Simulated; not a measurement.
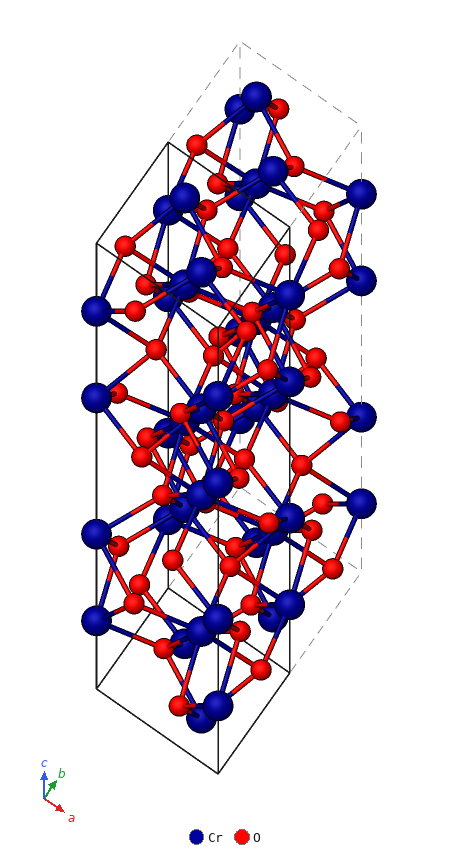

Ball-and-stick drawing of the structure, looking from a general direction. The picture spans 1×2×1 cells, one conventional unit cell being drawn with solid lines.

Edges and angles: a = 4.864 Å, b = 4.864 Å, c = 13.355 Å, α = 90.00°, β = 90.00°, γ = 120.00°.

Bonds shown: Cr–O up to 2.42 Å (cut-off distances).

The composition is Cr$_{2}$O$_{3}$.

### What kind of lattice is this?

Rhombohedral (trigonal R) lattice; the crystal system is trigonal.

### What space-group symmetry does the structure have?

R-3c (No. 167), with Cr on 12c and O on 18e.

### What is O bonded to?

Each O has four Cr at about 1.9 to 2.0 Å.

The structure comes from a structure as deposited in the Crystallography Open Database. Earlier steps of the study may have refined or changed the cell and positions. It was set up as input for a calculation with the program.

Cost: the run behind this (10 atoms in its input) lasted 87 s of wall time on 2 threads of Arm Neoverse V1, with a peak memory of 0.64 GiB. The host was shared, and the program was a development build.
